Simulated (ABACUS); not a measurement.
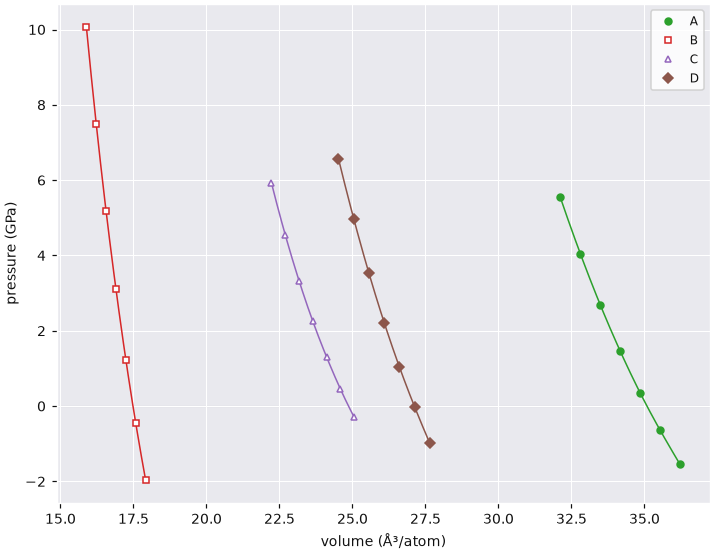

Plotted: pressure against volume, with one curve for each compound, for AgBr, LaSb, PbS and SrO (all in space group Fm-3m (No. 225)). The labels are replaced by letters.

How it was computed, with ABACUS 3.10.1: DFT in plane waves or numerical atomic orbitals with pseudopotentials, no spin polarisation; energies at scaled volumes of the given cell, shape and fractions fixed, counted from the fit's minimum, third-order Birch-Murnaghan fit. Level: PBE.

occupations Fermi–Dirac; smearing width 0.05 eV; potentials PseudoDojo NC SR 0.4.1 PBE standard.

> Which letter stands for which compound?

A: LaSb; B: SrO; C: AgBr; D: PbS.

Keep in mind: spin-orbit coupling left out, heavy elements (PbS).

Run times: 32 timed runs behind this (PBE equation of state; inputs of 2 atoms) needed 6.3 s to 3.3 min of wall time each (median 13 s), on 4 MPI ranks of various Intel Xeon processors. The hosts were shared, so the times are rough.
